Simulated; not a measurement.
# SiO2: freezing in a mode

Aim: for SiO2, trace the energy along mode 22.

Program: an electronic-structure code. Level of theory: DFT r2SCAN, scalar-relativistic, plane waves, PAW. These are calculated values, not measurements.

1 further run of the same task is left out (set aside as unsound or not needed). Runs told in other sessions of the task aren't counted.

## 1. The structure to begin with

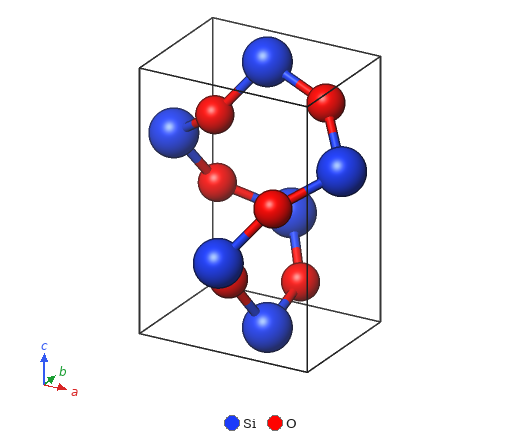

The starting structure, seen slightly off an axis (silicon blue, oxygen red). Atoms on the faces are drawn again on the opposite ones.

As a file:

```
Si O
1.0
     4.92497    0.00000    0.00000
    -2.46248    4.26515    0.00000
     0.00000    0.00000    5.41747
Si O
3 6
Direct
  0.46935 0.00000 0.33333
  0.00000 0.46935 0.66667
  0.53065 0.53065 0.00000
  0.41339 0.26840 0.21493
  0.73160 0.14499 0.54827
  0.85501 0.58661 0.88160
  0.26840 0.41339 0.78507
  0.14499 0.73160 0.45173
  0.58661 0.85501 0.11840
```

This cell was relaxed beforehand with the same method: volume 12.64 Å³/atom, gap on the mesh 6.59 eV.

## 2. Zero of energy

Reference values: F = -5340.2901 eV; pressure -0.03 GPa; largest force 0.005 eV/Å; gap on the mesh 6.59 eV. It was computed beforehand with the settings of the runs below.

## 3. The scan: freezing in a mode

Mode 22 of the phonon run on this cell, counted from the lowest, is frozen in: each atom moves by x times its row below, so x is the largest displacement.

```
atom      ux      uy      uz
 Si1   0.255  -0.313  -0.083
 Si2   0.355  -0.112  -0.067
 Si3   0.479  -0.299   0.150
  O4  -0.277   0.735  -0.619
  O5   0.121   0.028   0.057
  O6  -0.690   0.037   0.562
  O7  -0.725  -0.131  -0.577
  O8   0.079  -0.019  -0.030
  O9  -0.419   0.621   0.607
```

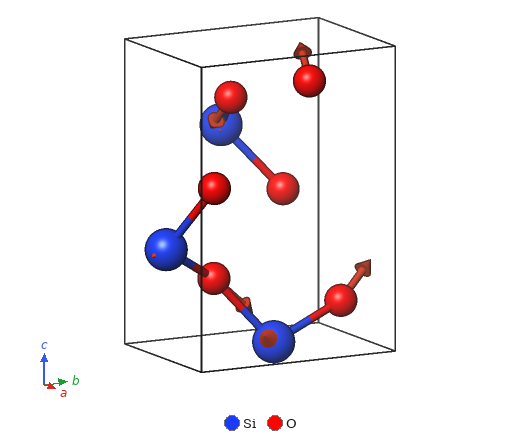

The mode's pattern as arrows, enlarged. Each atom of the cell is drawn once.

## 4. x = -0.120 Å

File input.yaml:

```yaml
crystal:
  lattice:
    - [4.924968351, 0.0, 0.0]
    - [-2.4624841755, 4.2651477048, 0.0]
    - [0.0, 0.0, 5.417469852]
  atoms:
    - { symbol: Si, position: [0.4675434112, 0.0088152922, 0.3351732597] }
    - { symbol: Si, position: [-0.007065379, 0.4724987352, 0.6681413515] }
    - { symbol: Si, position: [0.5231865649, 0.539067236, -0.0033146112] }
    - { symbol: O, position: [0.4097970589, 0.2477102499, 0.2286334671] }
    - { symbol: O, position: [0.7282468859, 0.1441970721, 0.5470151084] }
    - { symbol: O, position: [0.8712998851, 0.5855637435, 0.8691510916] }
    - { symbol: O, position: [0.2878995529, 0.4170737055, 0.7978373173] }
    - { symbol: O, position: [0.1433430974, 0.7321442524, 0.4524052758] }
    - { symbol: O, position: [0.588089049, 0.8375332541, 0.1049577398] }
basis:
  ecutwfc: 500
kpoints:
  mp_grid: { grid: [6, 6, 4] }
hamiltonian:
  xc: r2scan
scf:
  occupations: { method: gaussian, width: 0.05 }
output:
  forces: true
  stress: true
  eigenvalues: true
  write_density: true
  write_potential: true
  elf: true
  volumetric_format: npy
```

Run with:

```sh
dft run input.yaml --threads 2 --pin off --max-ram 5120MiB --backend cpu --events-out ev --progress --plain --runs-dir out
```

The log of the run, cut to the lines that bear on the results:

```text
Warning: RAYON_NUM_THREADS=2 ignored (pool sized by the plan → 2); use --threads N
[...]
Pseudopotentials: kind: paw
Pseudopotential: Si, paw, valence charge 4, recommended cutoff 500 eV (meta_gga), Si.paw
Pseudopotential: O, paw, valence charge 6, recommended cutoff 500 eV (meta_gga), O.paw
Functional definition: r2SCAN
[...]
Crystal: 9 atoms, lattice volume = 113.798 Å³
Basis set: ecut = 500 eV, 2869 PW (Γ), exchange–correlation on 144×144×160 points (64 copies of the dense FFT grid, shifted against one another)
Bands: 33, of which v1, the nominal top of the filled ones, is band 24 counted from 1 (23 counted from 0)
Symmetry: 1 space group operations
Space group: P1 (ITA 1), of the structure as read, at distance tolerance 4.8e-5 Å
k-points: 76 of 144 (time reversal used)
[...]
SCF iter   1: F=—  HF=-5337.590138 eV  |F-HF|=—  |Δ(HF+E_count)|=         —  Δρ=7.11e-3  dr2=5.80e-2  dr2_τ=9.12e-1  ethr=1.77e-3  ⟨swp⟩=7.0  Hψ=14051  notcnv=0  defer=71
[...]
SCF iter   7: F=-5337.832974 eV  HF=-5337.832974 eV  |F-HF|=2.71e-8  |Δ(HF+E_count)|=   3.76e-7  Δρ=8.93e-6  dr2=7.85e-8  dr2_τ=6.78e-9  ethr=2.08e-10  ⟨swp⟩=14.8  Hψ=20422  notcnv=0
[...]
SCF converged after 7 iterations
Free energy (F): -5337.832974 eV
[...]
E sigma→0 (E₀):  -5337.832974 eV
Fermi energy:    5.235388 eV
[...]
--- Forces (eV/Å), atoms counted from 1 ---
  atom   1  Si     4.41639441    -5.82681675     1.18324397
  atom   2  Si     4.98837049    -2.10265540    -3.27493020
  atom   3  Si     7.46496927    -4.78016542     2.12448339
  atom   4  O     -4.03495728     6.77398734    -4.99509881
  atom   5  O      0.95843588     0.21610794     0.49811618
  atom   6  O     -5.49640498     1.29735009     5.53865376
  atom   7  O     -5.78077144    -2.30037326    -5.77907059
  atom   8  O      0.63945410    -0.19386134    -0.26754609
[...]
--- Stress (GPa, compression-positive) ---
        3.891875      -7.326702       4.789226
       -7.326690      15.950166       9.424275
        4.789224       9.424282      11.135283
  P = ⅓ Tr σ = 10.3258 GPa (103.258 kbar)
--- Band table (eV; the first three rows and the last of 76) ---
[...]
```

Run time: 27 s. Hardware: 2 threads of Oxide Virtual Turin-like (Zen 5), shared host; peak memory 0.71 GiB.

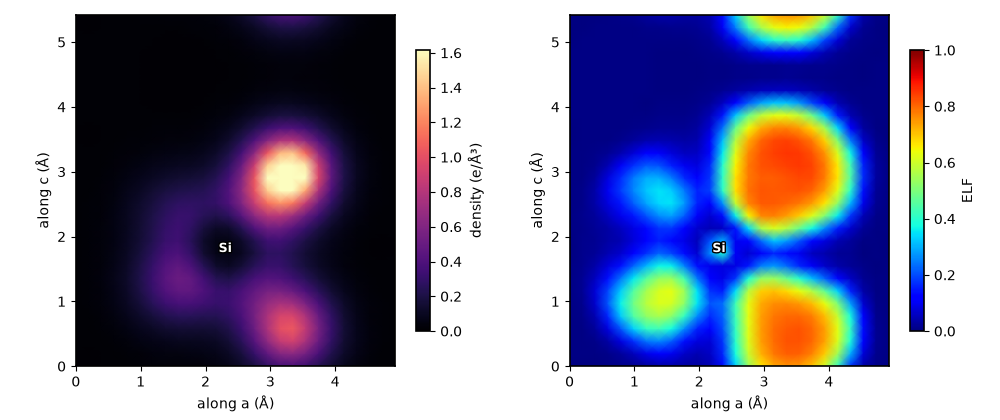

Density (left) and ELF (right) in a lattice plane of the grid's cell (edges 4.92 and 5.42 Å, at 0.009 of the third edge), which holds Si. Only atoms in the plane are labelled; the density scale stops at 1.62 e/Å³. Both are smooth fields of the valence electrons: close to the nuclei they are not physical.

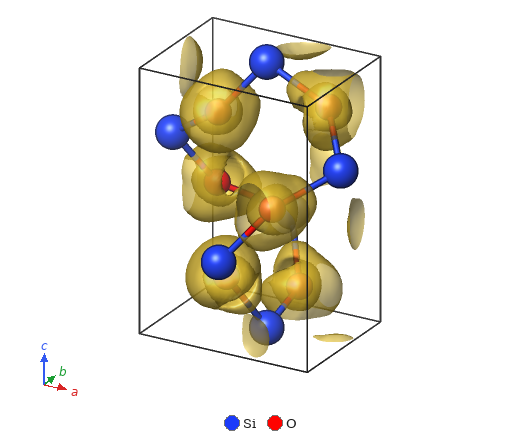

Surface of ELF = 0.80, drawn in one cell.

The highest ELF values outside the cores: 0.86 on the O–Si line, 0.7 Å from O; 0.86 beside O, off the lines to its neighbours, 0.6 Å from O; 0.86 in the shell around O, 0.6 Å from O.

## 5. At x = 0.090 Å

File input.yaml:

```yaml
crystal:
  lattice:
    - [4.924968351, 0.0, 0.0]
    - [-2.4624841755, 4.2651477048, 0.0]
    - [0.0, 0.0, 5.417469852]
  atoms:
    - { symbol: Si, position: [0.4706992771, -0.0066114691, 0.3319533885] }
    - { symbol: Si, position: [0.0052990342, 0.466982784, 0.6655606531] }
    - { symbol: Si, position: [0.5362532409, 0.5243427376, 0.0024859584] }
    - { symbol: O, position: [0.4160925817, 0.2839170242, 0.2046580388] }
    - { symbol: O, position: [0.734115124, 0.1455928602, 0.5492051412] }
    - { symbol: O, position: [0.8427844219, 0.5873868165, 0.8909364872] }
    - { symbol: O, position: [0.2537750469, 0.4106350968, 0.7754888728] }
    - { symbol: O, position: [0.1462333412, 0.7311920991, 0.4512295707] }
    - { symbol: O, position: [0.5854928374, 0.8681093952, 0.1284818893] }
basis:
  ecutwfc: 500
kpoints:
  mp_grid: { grid: [6, 6, 4] }
hamiltonian:
  xc: r2scan
scf:
  occupations: { method: gaussian, width: 0.05 }
output:
  forces: true
  stress: true
  eigenvalues: true
```

Run with:

```sh
dft run input.yaml --threads 2 --pin off --max-ram 5120MiB --backend cpu --events-out ev --progress --plain --runs-dir out
```

The log of the run, cut to the lines that bear on the results:

```text
[...]
SCF converged after 7 iterations
Free energy (F): -5338.943545 eV
[...]
E sigma→0 (E₀):  -5338.943545 eV
Fermi energy:    5.268312 eV
[...]
--- Forces (eV/Å), atoms counted from 1 ---
  atom   1  Si    -2.95340922     3.09377757     2.36748094
  atom   2  Si    -4.42720848     1.15139693    -0.43724668
  atom   3  Si    -5.27466809     3.37208841    -1.94484495
  atom   4  O      0.96102053    -4.74427172     4.40007357
  atom   5  O     -0.74746521    -0.18719919    -0.32024187
  atom   6  O      4.80467882     0.31366886    -3.35994978
  atom   7  O      5.05495844     0.23958256     3.39544746
  atom   8  O     -0.47290377     0.09937122     0.16849686
[...]
--- Stress (GPa, compression-positive) ---
       11.104771       1.902629      -4.888052
        1.902636      -0.240149      -6.122372
       -4.888057      -6.122365       6.345269
  P = ⅓ Tr σ = 5.7366 GPa (57.366 kbar)
--- Band table (eV; the first three rows and the last of 76) ---
[...]
```

Wall time 20 s (2 threads of Oxide Virtual Turin-like (Zen 5), shared host); peak memory 0.69 GiB.

## 6. At x = -0.060 Å

File input.yaml:

```yaml
crystal:
  lattice:
    - [4.924968351, 0.0, 0.0]
    - [-2.4624841755, 4.2651477048, 0.0]
    - [0.0, 0.0, 5.417469852]
  atoms:
    - { symbol: Si, position: [0.4684450871, 0.0044076461, 0.3342532965] }
    - { symbol: Si, position: [-0.0035326895, 0.4709227491, 0.6674040091] }
    - { symbol: Si, position: [0.5269199009, 0.5348602365, -0.0016573056] }
    - { symbol: O, position: [0.4115957797, 0.2580550426, 0.2217833448] }
    - { symbol: O, position: [0.7299235253, 0.1445958687, 0.5476408321] }
    - { symbol: O, position: [0.8631526099, 0.5860846215, 0.8753754903] }
    - { symbol: O, position: [0.2781496941, 0.415234103, 0.7914520474] }
    - { symbol: O, position: [0.1441688814, 0.7318722086, 0.45206936] }
    - { symbol: O, position: [0.5873472743, 0.8462692944, 0.1116789253] }
basis:
  ecutwfc: 500
kpoints:
  mp_grid: { grid: [6, 6, 4] }
hamiltonian:
  xc: r2scan
scf:
  occupations: { method: gaussian, width: 0.05 }
output:
  forces: true
  stress: true
  eigenvalues: true
```

Run with:

```sh
dft run input.yaml --threads 2 --pin off --max-ram 5120MiB --backend cpu --events-out ev --progress --plain --runs-dir out
```

The log of the run, cut to the lines that bear on the results:

```text
[...]
SCF converged after 7 iterations
Free energy (F): -5339.701122 eV
[...]
E sigma→0 (E₀):  -5339.701122 eV
Fermi energy:    5.297258 eV
[...]
--- Forces (eV/Å), atoms counted from 1 ---
  atom   1  Si     1.91855549    -2.49492147     0.00252230
  atom   2  Si     2.43832543    -0.89198412    -1.02125790
  atom   3  Si     3.50521730    -2.19317302     1.02325233
  atom   4  O     -1.51831093     3.08593618    -2.42471462
  atom   5  O      0.48831020     0.10834207     0.24059077
  atom   6  O     -2.70585987     0.38994593     2.45670647
  atom   7  O     -2.84646092    -0.81509098    -2.54609527
  atom   8  O      0.31821981    -0.08646187    -0.13028755
[...]
--- Stress (GPa, compression-positive) ---
       -0.569624      -2.813578       2.455809
       -2.813575       5.378264       4.223723
        2.455814       4.223729       2.755129
  P = ⅓ Tr σ = 2.5213 GPa (25.213 kbar)
--- Band table (eV; the first three rows and the last of 76) ---
[...]
```

Run time: 19 s. Hardware: 2 threads of Oxide Virtual Turin-like (Zen 5), shared host; peak memory 0.71 GiB.

## 7. x = 0.030 Å

File input.yaml:

```yaml
crystal:
  lattice:
    - [4.924968351, 0.0, 0.0]
    - [-2.4624841755, 4.2651477048, 0.0]
    - [0.0, 0.0, 5.417469852]
  atoms:
    - { symbol: Si, position: [0.4697976011, -0.002203823, 0.3328733517] }
    - { symbol: Si, position: [0.0017663447, 0.4685587701, 0.6662979955] }
    - { symbol: Si, position: [0.5325199049, 0.5285497371, 0.0008286528] }
    - { symbol: O, position: [0.4142938609, 0.2735722315, 0.2115081612] }
    - { symbol: O, position: [0.7324384845, 0.1451940636, 0.5485794176] }
    - { symbol: O, position: [0.8509316971, 0.5868659385, 0.8847120884] }
    - { symbol: O, position: [0.2635249058, 0.4124746993, 0.7818741427] }
    - { symbol: O, position: [0.1454075573, 0.7314641429, 0.4515654864] }
    - { symbol: O, position: [0.5862346121, 0.8593733549, 0.1217607037] }
basis:
  ecutwfc: 500
kpoints:
  mp_grid: { grid: [6, 6, 4] }
hamiltonian:
  xc: r2scan
scf:
  occupations: { method: gaussian, width: 0.05 }
output:
  forces: true
  stress: true
  eigenvalues: true
```

Run with:

```sh
dft run input.yaml --threads 2 --pin off --max-ram 5120MiB --backend cpu --events-out ev --progress --plain --runs-dir out
```

The log of the run, cut to the lines that bear on the results:

```text
[...]
SCF converged after 7 iterations
Free energy (F): -5340.144520 eV
[...]
E sigma→0 (E₀):  -5340.144520 eV
Fermi energy:    5.314686 eV
[...]
--- Forces (eV/Å), atoms counted from 1 ---
  atom   1  Si    -0.91300168     1.07278974     0.45067131
  atom   2  Si    -1.31145215     0.38568404     0.10726898
  atom   3  Si    -1.70532922     1.07067283    -0.55851518
  atom   4  O      0.47252287    -1.49969061     1.30546643
  atom   5  O     -0.24418725    -0.06140940    -0.11015032
  atom   6  O      1.44857358    -0.01312070    -1.11664333
  atom   7  O      1.52069527     0.19764889     1.13923685
  atom   8  O     -0.16327114     0.03828844     0.05812425
[...]
--- Stress (GPa, compression-positive) ---
        2.219176       0.891624      -1.405290
        0.891623      -1.089163      -1.980164
       -1.405297      -1.980166       0.695380
  P = ⅓ Tr σ = 0.6085 GPa (6.085 kbar)
--- Band table (eV; the first three rows and the last of 76) ---
[...]
```

Run time: 18 s. Hardware: 2 threads of Oxide Virtual Turin-like (Zen 5), shared host; peak memory 0.71 GiB.

## 8. At x = 0.120 Å

File input.yaml:

```yaml
crystal:
  lattice:
    - [4.924968351, 0.0, 0.0]
    - [-2.4624841755, 4.2651477048, 0.0]
    - [0.0, 0.0, 5.417469852]
  atoms:
    - { symbol: Si, position: [0.471150115, -0.0088152922, 0.3314934069] }
    - { symbol: Si, position: [0.007065379, 0.466194791, 0.6651919819] }
    - { symbol: Si, position: [0.5381199089, 0.5222392378, 0.0033146112] }
    - { symbol: O, position: [0.4169919421, 0.2890894205, 0.2012329777] }
    - { symbol: O, position: [0.7349534437, 0.1457922585, 0.549518003] }
    - { symbol: O, position: [0.8387107843, 0.5876472555, 0.8940486865] }
    - { symbol: O, position: [0.2489001175, 0.4097152955, 0.7722962379] }
    - { symbol: O, position: [0.1466462332, 0.7310560772, 0.4510616128] }
    - { symbol: O, position: [0.58512195, 0.8724774153, 0.1318424821] }
basis:
  ecutwfc: 500
kpoints:
  mp_grid: { grid: [6, 6, 4] }
hamiltonian:
  xc: r2scan
scf:
  occupations: { method: gaussian, width: 0.05 }
output:
  forces: true
  stress: true
  eigenvalues: true
```

Run with:

```sh
dft run input.yaml --threads 2 --pin off --max-ram 5120MiB --backend cpu --events-out ev --progress --plain --runs-dir out
```

The log of the run, cut to the lines that bear on the results:

```text
[...]
SCF converged after 7 iterations
Free energy (F): -5337.838850 eV
[...]
E sigma→0 (E₀):  -5337.838850 eV
Fermi energy:    5.231223 eV
[...]
--- Forces (eV/Å), atoms counted from 1 ---
  atom   1  Si    -4.20713188     4.11688603     3.91285461
  atom   2  Si    -6.37289105     1.57686573    -1.09280883
  atom   3  Si    -7.23540660     4.68205429    -2.85258158
  atom   4  O      0.98050998    -6.62462577     6.32717145
  atom   5  O     -1.00292485    -0.25567367    -0.41861980
  atom   6  O      6.83253917     0.68006757    -4.56973849
  atom   7  O      7.21108055     0.08016580     4.60257838
  atom   8  O     -0.62135002     0.12388313     0.21842490
[...]
--- Stress (GPa, compression-positive) ---
       17.937817       2.135866      -7.117196
        2.135861       1.558915      -8.460848
       -7.117193      -8.460845      11.434105
  P = ⅓ Tr σ = 10.3103 GPa (103.103 kbar)
--- Band table (eV; the first three rows and the last of 76) ---
[...]
```

Run time: 22 s. Hardware: 2 threads of Oxide Virtual Turin-like (Zen 5), shared host; peak memory 0.71 GiB.

## 9. x = -0.090 Å

File input.yaml:

```yaml
crystal:
  lattice:
    - [4.924968351, 0.0, 0.0]
    - [-2.4624841755, 4.2651477048, 0.0]
    - [0.0, 0.0, 5.417469852]
  atoms:
    - { symbol: Si, position: [0.4679942491, 0.0066114691, 0.3347132781] }
    - { symbol: Si, position: [-0.0052990342, 0.4717107422, 0.6677726803] }
    - { symbol: Si, position: [0.5250532329, 0.5369637362, -0.0024859584] }
    - { symbol: O, position: [0.4106964193, 0.2528826462, 0.225208406] }
    - { symbol: O, position: [0.7290852056, 0.1443964704, 0.5473279703] }
    - { symbol: O, position: [0.8672262475, 0.5858241825, 0.872263291] }
    - { symbol: O, position: [0.2830246235, 0.4161539042, 0.7946446824] }
    - { symbol: O, position: [0.1437559894, 0.7320082305, 0.4522373179] }
    - { symbol: O, position: [0.5877181616, 0.8419012742, 0.1083183325] }
basis:
  ecutwfc: 500
kpoints:
  mp_grid: { grid: [6, 6, 4] }
hamiltonian:
  xc: r2scan
scf:
  occupations: { method: gaussian, width: 0.05 }
output:
  forces: true
  stress: true
  eigenvalues: true
```

Run with:

```sh
dft run input.yaml --threads 2 --pin off --max-ram 5120MiB --backend cpu --events-out ev --progress --plain --runs-dir out
```

The log of the run, cut to the lines that bear on the results:

```text
Warning: RAYON_NUM_THREADS=2 ignored (pool sized by the plan → 2); use --threads N
[...]
[... 4 set-up lines as earlier in the session ...]
[...]
Crystal: 9 atoms, lattice volume = 113.798 Å³
Basis set: ecut = 500 eV, 2869 PW (Γ), exchange–correlation on 144×144×160 points (64 copies of the dense FFT grid, shifted against one another)
Bands: 33, of which v1, the nominal top of the filled ones, is band 24 counted from 1 (23 counted from 0)
[... 2 set-up lines as earlier in the session ...]
k-points: 76 of 144 (time reversal used)
[...]
SCF converged after 7 iterations
Free energy (F): -5338.941233 eV
[...]
E sigma→0 (E₀):  -5338.941233 eV
Fermi energy:    5.268599 eV
[...]
--- Forces (eV/Å), atoms counted from 1 ---
  atom   1  Si     3.05826011    -4.02464991     0.44246645
  atom   2  Si     3.67371365    -1.44417215    -1.97788406
  atom   3  Si     5.40413743    -3.41166203     1.55006454
  atom   4  O     -2.62626619     4.81665884    -3.66325126
  atom   5  O      0.72544645     0.16233405     0.36707918
  atom   6  O     -4.06628364     0.77149766     3.89158705
  atom   7  O     -4.27914940    -1.46028776    -4.04940527
  atom   8  O      0.47944617    -0.13764864    -0.19798266
[...]
--- Stress (GPa, compression-positive) ---
        1.054547      -4.833036       3.613708
       -4.833029       9.953817       6.652443
        3.613716       6.652448       6.220179
  P = ⅓ Tr σ = 5.7428 GPa (57.428 kbar)
--- Band table (eV; the first three rows and the last of 76) ---
[...]
```

Wall time 19 s (2 threads of Oxide Virtual Turin-like (Zen 5), shared host); peak memory 0.7 GiB.

## 10. At x = 0.060 Å

File input.yaml:

```yaml
crystal:
  lattice:
    - [4.924968351, 0.0, 0.0]
    - [-2.4624841755, 4.2651477048, 0.0]
    - [0.0, 0.0, 5.417469852]
  atoms:
    - { symbol: Si, position: [0.4702484391, -0.0044076461, 0.3324133701] }
    - { symbol: Si, position: [0.0035326895, 0.4677707771, 0.6659293243] }
    - { symbol: Si, position: [0.5343865729, 0.5264462373, 0.0016573056] }
    - { symbol: O, position: [0.4151932213, 0.2787446278, 0.2080831] }
    - { symbol: O, position: [0.7332768043, 0.1453934619, 0.5488922794] }
    - { symbol: O, position: [0.8468580595, 0.5871263775, 0.8878242878] }
    - { symbol: O, position: [0.2586499763, 0.411554898, 0.7786815078] }
    - { symbol: O, position: [0.1458204492, 0.731328121, 0.4513975285] }
    - { symbol: O, position: [0.5858637247, 0.863741375, 0.1251212965] }
basis:
  ecutwfc: 500
kpoints:
  mp_grid: { grid: [6, 6, 4] }
hamiltonian:
  xc: r2scan
scf:
  occupations: { method: gaussian, width: 0.05 }
output:
  forces: true
  stress: true
  eigenvalues: true
```

Run with:

```sh
dft run input.yaml --threads 2 --pin off --max-ram 5120MiB --backend cpu --events-out ev --progress --plain --runs-dir out
```

The log of the run, cut to the lines that bear on the results:

```text
Warning: RAYON_NUM_THREADS=2 ignored (pool sized by the plan → 2); use --threads N
[...]
[... 4 set-up lines as earlier in the session ...]
[...]
Crystal: 9 atoms, lattice volume = 113.798 Å³
Basis set: ecut = 500 eV, 2869 PW (Γ), exchange–correlation on 144×144×160 points (64 copies of the dense FFT grid, shifted against one another)
Bands: 33, of which v1, the nominal top of the filled ones, is band 24 counted from 1 (23 counted from 0)
[... 2 set-up lines as earlier in the session ...]
k-points: 76 of 144 (time reversal used)
[...]
SCF converged after 7 iterations
Free energy (F): -5339.701773 eV
[...]
E sigma→0 (E₀):  -5339.701773 eV
Fermi energy:    5.297170 eV
[...]
--- Forces (eV/Å), atoms counted from 1 ---
  atom   1  Si    -1.87659482     2.09081880     1.22871007
  atom   2  Si    -2.76499834     0.76221587    -0.03912396
  atom   3  Si    -3.44724344     2.18097719    -1.19410387
  atom   4  O      0.79121523    -3.05841759     2.74977070
  atom   5  O     -0.49448212    -0.12262504    -0.21750301
  atom   6  O      3.03064041     0.08738674    -2.22296193
  atom   7  O      3.18310704     0.27784782     2.25639472
  atom   8  O     -0.31987945     0.07089578     0.11499735
[...]
--- Stress (GPa, compression-positive) ---
        5.903202       1.507576      -3.011098
        1.507586      -1.136744      -3.991891
       -3.011111      -3.991879       2.792003
  P = ⅓ Tr σ = 2.5195 GPa (25.195 kbar)
--- Band table (eV; the first three rows and the last of 76) ---
[...]
```

Wall time 21 s (2 threads of Oxide Virtual Turin-like (Zen 5), shared host); peak memory 0.7 GiB.

(Continued in part 2 of 2.)
